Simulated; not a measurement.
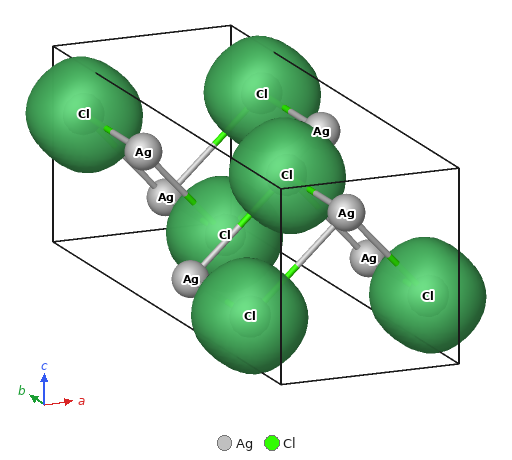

Figure. AgCl. Isosurface of the electron localisation function at 0.7 (green), seen slightly off an axis. Only the valence region is drawn (cores and ρ < 0.01 e/Å³ removed). Sticks mark near contacts.

Space group Cmcm; a cell that goes back to a database of computed crystals (as listed there, or changed since), not necessarily the ambient phase.

These are results of DFT, PBE, PAW with the program's default frozen-core files, scalar-relativistic, not measurements.

Core electrons are frozen (PAW), and the valence fields are smoothed inside the atomic spheres.

> Describe the localisation domains.

At this value the surface marks out four regions wrapped around Cl (the valence shell of each), counted in one cell of 8 atoms. Any copies at cell faces, edges or corners count once. Profiles from the grid: Ag–Cl (2.77 Å): the ELF peaks at about 0.85 in the valence shell of Cl, 0.8 Å from its nucleus, and drops to about 0.10 between the two atoms: no localised pair shows between them. Ag–Cl (2.95 Å): the ELF is about 0.10 at the midpoint (no shared electron pair shows on this line).

Timing: the run behind this (4 atoms in its input) needed 15 s (wall time) on one thread of Intel Xeon Platinum 8488C (Sapphire Rapids), with a peak memory of 0.61 GiB. The host was shared, so the time is rough. The program was a development build.
